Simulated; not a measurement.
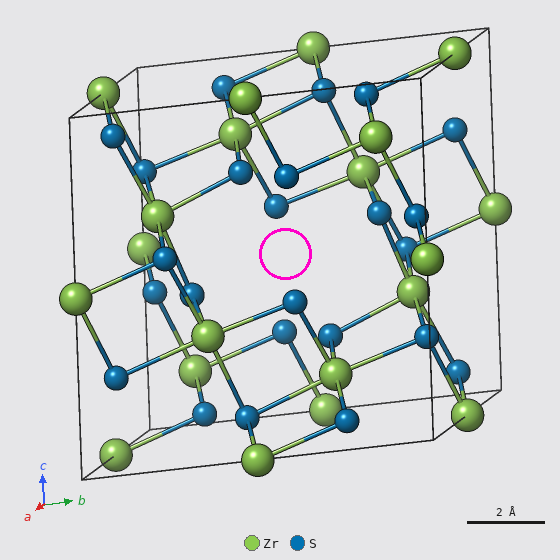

Shown here is a ball-and-stick view of the crystal, taken slightly off an axis. One supercell is framed, with atoms on its boundary repeated. The host is ZrS2, in a cell of 36 sites, and the cell carries a charge of -2. A ring marks the defect's site.

**Where does the cell differ from the host, and how?**

A zirconium vacancy. Around the empty site lie six S at about 2.7 Å.

Level of theory: DFT PBE, scalar-relativistic, plane waves, PAW. Settings were plane-wave cutoff 420 eV, a 2×2×2 k-point grid, Gaussian smearing of 0.01 eV, collinear spins.

**Does the defective cell carry a moment?**

Yes, a net moment of 2.0 μB per cell in this solution, though bands are partly filled on the k-mesh, so it needn't be a moment of the defect.

The atoms were relaxed in the host's cell with the program, DFT PBE, scalar-relativistic, plane waves, PAW.

Run time: the PBE relaxation behind this (35 atoms in its input) took 2.1 min (wall time) on 4 threads of AMD EPYC 9R45 (Zen 5), with a peak memory of 3.5 GiB. The machine was shared, and the program was a development build.
